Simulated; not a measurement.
A periodic structure is given below.

```xyz
8
Lattice="5.3365 0.0000 0.0000 0.0000 5.4172 0.0000 0.0000 0.0000 4.8360" Properties=species:S:1:pos:R:3 pbc="T T T"
Sn    2.6683    1.3543    1.1534
Sn    0.0000    1.3543    3.6826
O     4.0024    0.0000    0.0000
O     4.0024    2.7086    0.0000
Sn    0.0000    4.0629    1.1534
Sn    2.6683    4.0629    3.6826
O     1.3341    2.7086    0.0000
O     1.3341    0.0000    0.0000
```

### Interpret the file: composition, symmetry and coordination.

The material is SnO. Its lattice is base-centred orthorhombic, its space group Cmme (No. 67). The cell comprises 4 formula units: 4 Sn, 4 O. Sn is linked to four O at 2.22 Å. Around each O lie four Sn in a distorted tetrahedral arrangement at 2.22 Å. The contacts within bonding distance build SnO layers parallel to (001).

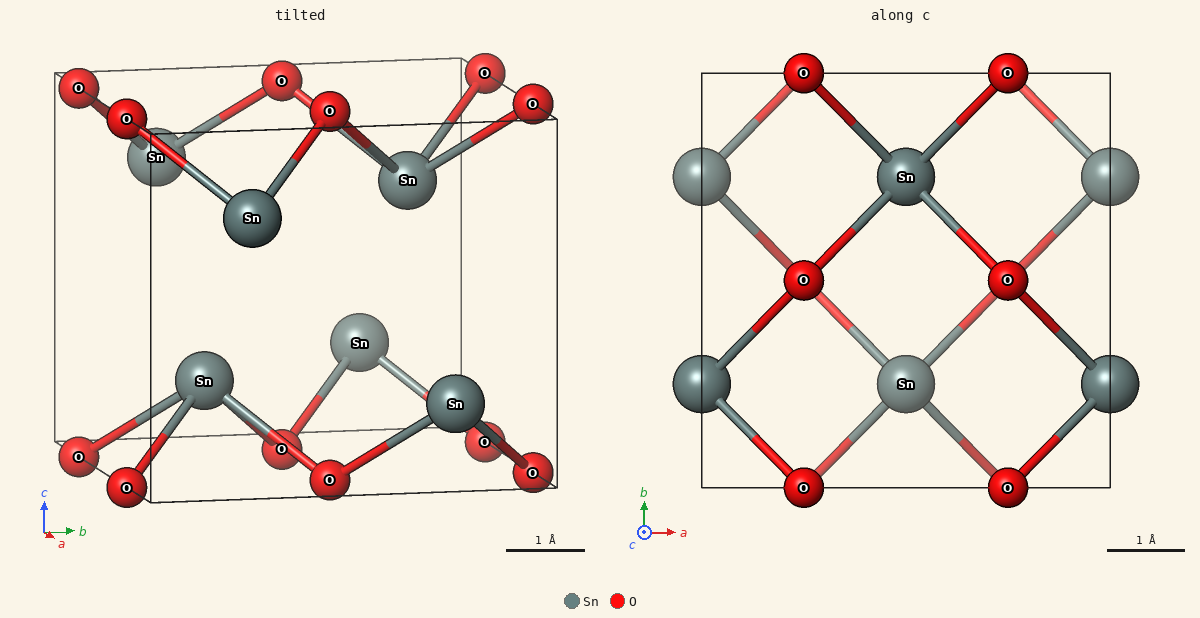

Drawn in the ball-and-stick manner and seen slightly off an axis and along the c axis. Atoms at the boundary of the conventional unit cell (the box) are drawn once for each face, edge or corner they touch. Colours: tin teal, oxygen red.

The initial geometry was a structure as deposited in the Crystallography Open Database. The cell was then strained or its atoms displaced on purpose. It went into a calculation with the program.

The LDA single point behind this (4 atoms in its input) needed 1.3 s of wall time on one thread of Intel Xeon 6975P-C (Granite Rapids), with a peak memory of 0.38 GiB. Launch command: `dft run input.yaml --threads 1 --pin off --max-ram 2560MiB --backend cpu --events-out ev --progress --plain --runs-dir out`. The host was shared, and the program was a development build.
